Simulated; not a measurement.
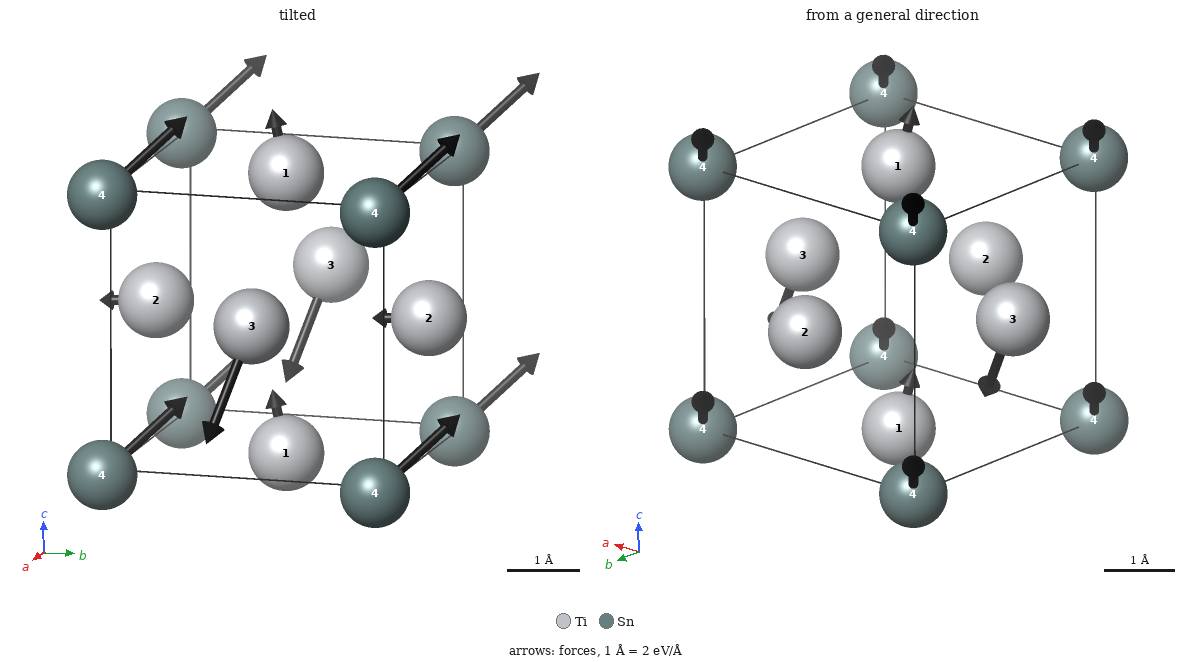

Shown here is a spheres-only view of the crystal, taken slightly off an axis and from a general direction. Lines trace the edges of the simulation cell. The arrows are the computed forces on the atoms.

System: Ti3Sn. All computed values are from DFT PBEsol, scalar-relativistic, plane waves, PAW. Settings: an energy cutoff of 420 eV, a 10×10×10 k-point grid, Gaussian smearing of 0.1 eV, no spin polarisation.

Q: Would an optimiser stop at this geometry?

A: No. The atoms still feel forces of up to about 2.6 eV/Å, far above a usual threshold of 0.01 to 0.03 eV/Å.

Provenance: a structure listed in the Materials Project. The cell was then strained or its atoms displaced on purpose. An electronic-structure calculation with the program was run on it.

The PBEsol single point behind this (4 atoms in its input) took 3.2 min (wall time) on one thread (processor not recorded). The program was a development build.
